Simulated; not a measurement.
# LiPd (P-6m2): further runs

One crystal, LiPd, is run at these levels: PBE; tasks: single point.

Everything below comes from runs of the program. Logs are shortened: lines on timing, memory, paths and dates and some standing lists are left out, and cuts for length are marked.

## 1. Starting point

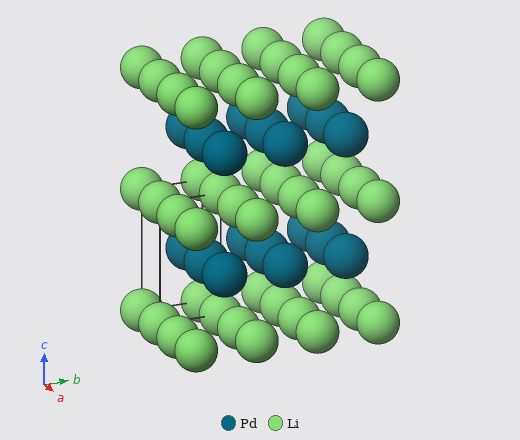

The structure, seen slightly off an axis (palladium blue, lithium green).

## 2. Single point, PBE, 12.88 Å³/atom (volume scaled by 0.94)

Input file input.yaml:

```yaml
crystal:
  lattice:
    - [2.7108086386, 0.0, 0.0]
    - [-1.3554043193, 2.3476291459, 0.0]
    - [0.0, 0.0, 4.0462783807]
  atoms:
    - { symbol: Pd, position: [0.3333333333, 0.6666666667, 0.5] }
    - { symbol: Li, position: [0.0, 0.0, 0.0] }
kpoints:
  mp_grid: { grid: [11, 11, 7] }
scf:
  occupations: { method: fermi_dirac, width: 0.05 }
hamiltonian:
  xc: pbe
  pseudopotentials: { kind: all_electron, lapw: { basis_error: 0.0005 } }
output:
  forces: true
  stress: true
  eigenvalues: true
```

Potentials or basis: all-electron LAPW, scalar-relativistic.

Launch:

```sh
> dft run input.yaml --threads 1 --pin off --max-ram 3072MiB --backend cpu --events-out ev --progress --plain --runs-dir out
```

What it wrote:

```text
Warning: RAYON_NUM_THREADS=1 ignored (pool sized by the plan → 1); use --threads N
LAPW: plane waves up to 8.811 Å⁻¹, error target 5.0e-4 eV per atom; small_component_spin mean_spin; Li in spheres of 1.202 Å, 3 of its electrons in bands, Dirac shells []; Pd in spheres of 1.355 Å, 28 of its electrons in bands, Dirac shells [] (how accurate: hamiltonian.pseudopotentials.lapw.basis_error, Limitations)
Engine: dft, aarch64-unknown-linux-gnu
Pseudopotentials: kind: all_electron
Pseudopotential: Pd, LAPW, valence charge 28, lapw/all_electron/scalar/gaussian/Pd, Koelling and Harmon's equation, gaussian nucleus
Pseudopotential: Li, LAPW, valence charge 3, lapw/all_electron/scalar/gaussian/Li, Koelling and Harmon's equation, gaussian nucleus
Functional definition: PBE
  parameter kappa = 0.804
  parameter beta = 0.06672455060314922
  exchange = pbe_x(kappa = kappa, mu = beta*pi^2/3)
  correlation = pbe_c(beta = beta)
Crystal: 2 atoms, lattice volume = 25.750 Å³
Basis set: ecut = 295.81100761166635 eV, 299 PW (Γ), exchange–correlation at level 2
Bands: 20, of which v1, the nominal top of the filled ones, is band 16 counted from 1 (15 counted from 0)
Symmetry: 12 space group operations
Space group: P-6m2 (ITA 187), of the structure as read, at distance tolerance 3.0e-5 Å
k-points: 64 of 847 (time reversal used)
Non-local potential: Pd, projectors of the file, none
Non-local potential: Li, projectors of the file, none
Initial density: superposition of atomic densities (chi_scale 0.1, normalization cell, long waves kept (reshape's long-wave potential 0.00 eV rms))
Initial wavefunctions: plane waves of lowest kinetic energy (no species holds an atomic orbital)
Functional: x = pbe(κ = 0.804, μ = 0.2195149727645171), c = pbe(β = 0.06672455060314922)
iter 1 solved again at ethr=1.64e-2 eV; its pass at ethr=1.00e-1 eV (dr2=5.07e0 eV) is discarded
SCF iter   1: F=—  HF=-137514.805722 eV  |F-HF|=—  |Δ(HF+E_count)|=         —  Δρ=9.32e-2  dr2=5.07e0  ethr=1.64e-2  ⟨swp⟩=2.0  Hψ=8143  notcnv=0
preconditioner: auto → none  [insulator: Δε(μ)=0.126 eV  Ē_g=9.505 eV  σ=0.050 eV  W_gap=0.54  n_scr=8 (ndim 8)  ℏωp=24.3 eV  f_vac=0.000  D(μ)=0.38/eV (n_scr^D=2)  ε∞_Penn≈7.5]
SCF iter   2: F=—  HF=-137517.599090 eV  |F-HF|=—  |Δ(HF+E_count)|=    2.79e0  Δρ=8.56e-2  dr2=5.22e0  ethr=1.64e-2  ⟨swp⟩=3.2  Hψ=3763  notcnv=0
SCF iter   3: F=—  HF=-137512.447406 eV  |F-HF|=—  |Δ(HF+E_count)|=    5.15e0  Δρ=2.56e-2  dr2=5.81e-1  ethr=1.64e-2  ⟨swp⟩=3.0  Hψ=3582  notcnv=0
iter 4 solved again at ethr=2.75e-5 eV; its pass at ethr=1.87e-3 eV (dr2=8.54e-3 eV) is discarded
SCF iter   4: F=—  HF=-137512.189330 eV  |F-HF|=—  |Δ(HF+E_count)|=         —  Δρ=5.58e-3  dr2=8.55e-3  ethr=2.75e-5  ⟨swp⟩=2.0  Hψ=6525  notcnv=0
the basis was enlarged: its passes take 611.1 KiB over the memory plan, 1 of 1 planned eigensolver slots
SCF iter   5: F=—  HF=-137512.186506 eV  |F-HF|=—  |Δ(HF+E_count)|=   2.82e-3  Δρ=2.26e-3  dr2=4.44e-3  ethr=2.75e-5  ⟨swp⟩=3.0  Hψ=3995  notcnv=0
SCF iter   6: F=—  HF=-137512.185637 eV  |F-HF|=—  |Δ(HF+E_count)|=   8.69e-4  Δρ=1.63e-3  dr2=1.84e-3  ethr=1.43e-5  ⟨swp⟩=2.0  Hψ=3499  notcnv=0
SCF iter   7: F=—  HF=-137512.185037 eV  |F-HF|=—  |Δ(HF+E_count)|=   6.00e-4  Δρ=7.66e-4  dr2=4.47e-4  ethr=5.94e-6  ⟨swp⟩=2.0  Hψ=3499  notcnv=0
SCF iter   8: F=—  HF=-137512.184882 eV  |F-HF|=—  |Δ(HF+E_count)|=   1.55e-4  Δρ=1.69e-4  dr2=2.27e-5  ethr=1.44e-6  ⟨swp⟩=2.0  Hψ=3499  notcnv=0
SCF iter   9: F=—  HF=-137512.184875 eV  |F-HF|=—  |Δ(HF+E_count)|=   7.55e-6  Δρ=2.34e-5  dr2=4.36e-7  ethr=7.32e-8  ⟨swp⟩=2.0  Hψ=3499  notcnv=0
SCF iter  10: F=-137512.184874 eV  HF=-137512.184874 eV  |F-HF|=5.82e-11  |Δ(HF+E_count)|=   1.57e-7  Δρ=5.33e-7  dr2=5.00e-11  ethr=1.41e-9  ⟨swp⟩=2.0  Hψ=3499  notcnv=0
SCF 1 converged in 10 iterations: F = -137512.184874 eV  dr2 = 5.00e-11
SCF converged after 10 iterations
Free energy (F): -137512.184874 eV
Harris-Foulkes:  -137512.184874 eV  (|F-HF|=5.82e-11)
Internal energy: -137512.178656 eV  (E = F + TS)
E sigma→0 (E₀):  -137512.181765 eV
Entropy (-TS):   -0.006218 eV (-3.109 meV/atom)
Fermi energy:    13.768548 eV
--- Per-component energies (eV) ---
  E_band       = -3406.009165
  E_kinetic    = 143504.735183
  E_xc         = -3975.463612
  E_electrostatic = -277041.450227  (all electrons and nuclei)
  E_smearing   = -0.006218  (= −TS)
  E_closure    = 0.000000  (closes the sum)
  E_atoms      = -137505.746714  (free atoms, spherical and without spin; not in F)
  Σ components = -137512.184874   (vs F -137512.184874, Δ=0.00e0)
  Basis errors (estimates in eV, not in F): energy 7.8e-5 per atom: plane waves 5.8e-5 (3.0e-5 summed), levels above the bands 3.6e-108, relativity 1.8e-8, radial functions 2.1e-5, core shells 8.8e-8; eigenvalues (radial functions only) 8.1e-7; not estimated: angular momenta, meshes, grids; target (lapw.basis_error) 5.0e-4; muffin-tin radii Li 1.202 Å, Pd 1.355 Å
--- Forces (eV/Å), atoms counted from 1 ---
  atom   1  Pd    -0.00000000     0.00000000     0.00000000
  atom   2  Li     0.00000000    -0.00000000    -0.00000000
  max |Σ_I F_I| component: 9.25e-18 eV/Å
--- Stress (GPa, compression-positive) ---
       10.581281       0.000000      -0.000000
        0.000000      10.581281       0.000000
       -0.000000       0.000000       6.864292
  P = ⅓ Tr σ = 9.3423 GPa (93.423 kbar)
--- Band table (eV; the first three rows and the last of 64) ---
  k-point 0: bands = ["-310.6538", "-310.6352", "-310.6352", "-310.6344", "-310.6344", "-70.4100", "-36.1230", "-35.9597", "-35.9597", "-31.7293", "7.6210", "9.6537", "11.0619", "11.0619", "12.7202", "12.7202", "15.0531", "22.0097", "30.8830", "30.8830"]
  k-point 1: bands = ["-310.6538", "-310.6352", "-310.6352", "-310.6344", "-310.6344", "-70.4099", "-36.1242", "-35.9597", "-35.9597", "-31.7278", "7.6929", "9.7559", "11.0649", "11.0649", "12.7090", "12.7090", "14.4619", "22.8365", "30.8923", "30.8923"]
  k-point 2: bands = ["-310.6538", "-310.6352", "-310.6352", "-310.6344", "-310.6344", "-70.4099", "-36.1270", "-35.9597", "-35.9597", "-31.7246", "7.8488", "10.1088", "11.0716", "11.0716", "12.6841", "12.6841", "13.2235", "24.7588", "30.8522", "30.8522"]
  k-point 63: bands = ["-310.6538", "-310.6352", "-310.6352", "-310.6344", "-310.6344", "-70.3599", "-36.2529", "-36.1815", "-36.0689", "-31.6751", "10.1284", "10.3753", "10.8407", "11.3220", "12.0458", "16.7386", "19.2047", "20.0389", "21.3364", "23.0883"]
```

Run time: 37 s. Hardware: 1 thread of Arm Neoverse N1, shared host; peak memory 0.33 GiB.

What came out:

```yaml
Free_energy: -137512.1849 eV
Pressure: 9.3 GPa
Band_gap_on_the_k_mesh: none (metal or under the smearing width)
```

## 3. Single point, PBE, 13.15 Å³/atom (volume scaled by 0.96)

Edit input.yaml of step 2 so:

```diff
@@ -2,5 +2,5 @@
   lattice:
-    - [2.7108086386, 0.0, 0.0]
-    - [-1.3554043193, 2.3476291459, 0.0]
-    - [0.0, 0.0, 4.0462783807]
+    - [2.7298994693, 0.0, 0.0]
+    - [-1.3649497347, 2.3641622902, 0.0]
+    - [0.0, 0.0, 4.0747742377]
   atoms:
```

Potentials or basis: all-electron LAPW, scalar-relativistic.

Launch:

```sh
> dft run input.yaml --threads 1 --pin off --max-ram 3072MiB --backend cpu --events-out ev --progress --plain --runs-dir out
```

Run time: 37 s. Hardware: 1 thread of Arm Neoverse N1, shared host; peak memory 0.33 GiB.

The run converged. Its results:

```
Free energy            : -137512.2124 eV
Pressure               : 6.8 GPa
Band gap on the k mesh : none (metal or under the smearing width)
```

## 4. Single point, PBE, 13.42 Å³/atom (volume scaled by 0.98)

Edit input.yaml of step 3 so:

```diff
@@ -2,5 +2,5 @@
   lattice:
-    - [2.7298994693, 0.0, 0.0]
-    - [-1.3649497347, 2.3641622902, 0.0]
-    - [0.0, 0.0, 4.0747742377]
+    - [2.7487269572, 0.0, 0.0]
+    - [-1.3743634786, 2.380467373, 0.0]
+    - [0.0, 0.0, 4.102877017]
   atoms:
```

Launch:

```sh
> dft run input.yaml --threads 1 --pin off --max-ram 3072MiB --backend cpu --events-out ev --progress --plain --runs-dir out
```

It took 37 s on 1 thread of Arm Neoverse N1, shared host; peak memory 0.33 GiB.

It converged, with:

```yaml
Free_energy: -137512.2318 eV
Pressure: 4.6 GPa
Band_gap_on_the_k_mesh: none (metal or under the smearing width)
```

## 5. Single point, PBE, 13.70 Å³/atom

Edit input.yaml of step 4 so:

```diff
@@ -2,5 +2,5 @@
   lattice:
-    - [2.7487269572, 0.0, 0.0]
-    - [-1.3743634786, 2.380467373, 0.0]
-    - [0.0, 0.0, 4.102877017]
+    - [2.7673, 0.0, 0.0]
+    - [-1.38365, 2.3965520999, 0.0]
+    - [0.0, 0.0, 4.1306]
   atoms:
```

Launch:

```sh
> dft run input.yaml --threads 1 --pin off --max-ram 3072MiB --backend cpu --events-out ev --progress --plain --runs-dir out
```

Run time: 37 s. Hardware: 1 thread of Arm Neoverse N1, shared host; peak memory 0.33 GiB.

Results (log left out):

```yaml
Free_energy: -137512.2440 eV
Pressure: 2.6 GPa
Band_gap_on_the_k_mesh: none (metal or under the smearing width)
```

## 6. Single point, PBE, 13.97 Å³/atom (volume scaled by 1.02)

Edit input.yaml of step 5 so:

```diff
@@ -2,5 +2,5 @@
   lattice:
-    - [2.7673, 0.0, 0.0]
-    - [-1.38365, 2.3965520999, 0.0]
-    - [0.0, 0.0, 4.1306]
+    - [2.7856270242, 0.0, 0.0]
+    - [-1.3928135121, 2.4124237684, 0.0]
+    - [0.0, 0.0, 4.1579557641]
   atoms:
```

Potentials or basis: all-electron LAPW, scalar-relativistic.

Launch:

```sh
> dft run input.yaml --threads 1 --pin off --max-ram 3072MiB --backend cpu --events-out ev --progress --plain --runs-dir out
```

It took 37 s on 1 thread of Arm Neoverse N1, shared host; peak memory 0.33 GiB.

Results (log left out):

```
Free energy            : -137512.2496 eV
Pressure               : 0.8 GPa
Band gap on the k mesh : none (metal or under the smearing width)
```

## 7. Single point, PBE, 14.24 Å³/atom (volume scaled by 1.04)

Edit input.yaml of step 6 so:

```diff
@@ -2,5 +2,5 @@
   lattice:
-    - [2.7856270242, 0.0, 0.0]
-    - [-1.3928135121, 2.4124237684, 0.0]
-    - [0.0, 0.0, 4.1579557641]
+    - [2.8037160182, 0.0, 0.0]
+    - [-1.4018580091, 2.4280892968, 0.0]
+    - [0.0, 0.0, 4.1849562334]
   atoms:
```

Launch:

```sh
> dft run input.yaml --threads 1 --pin off --max-ram 3072MiB --backend cpu --events-out ev --progress --plain --runs-dir out
```

Wall time 37 s (1 thread of Arm Neoverse N1, shared host); peak memory 0.33 GiB.

It converged, with:

* Free energy: -137512.2496 eV
* Pressure: -0.8 GPa
* Band gap on the k mesh: none (metal or under the smearing width)

## 8. Single point, PBE, 14.52 Å³/atom (volume scaled by 1.06)

Edit input.yaml of step 7 so:

```diff
@@ -2,5 +2,5 @@
   lattice:
-    - [2.8037160182, 0.0, 0.0]
-    - [-1.4018580091, 2.4280892968, 0.0]
-    - [0.0, 0.0, 4.1849562334]
+    - [2.8215745635, 0.0, 0.0]
+    - [-1.4107872817, 2.4435552507, 0.0]
+    - [0.0, 0.0, 4.2116127243]
   atoms:
```

Launch:

```sh
> dft run input.yaml --threads 1 --pin off --max-ram 3072MiB --backend cpu --events-out ev --progress --plain --runs-dir out
```

It took 37 s on 1 thread of Arm Neoverse N1, shared host; peak memory 0.33 GiB.

Results (log left out):

```yaml
Free_energy: -137512.2443 eV
Pressure: -2.2 GPa
Band_gap_on_the_k_mesh: none (metal or under the smearing width)
```

## 9. The reference run

An earlier run on the cell as given: functional PBE; potentials or basis all-electron LAPW, scalar-relativistic; cutoff 263 eV (chosen from the basis error); basis error allowed 0.001 eV/atom; k mesh 11 × 11 × 7; occupations fermi-dirac, width 0.05 eV; no spin polarisation.

- Pressure: 2.6 GPa
- Band gap on the k mesh: none (metal or under the smearing width)
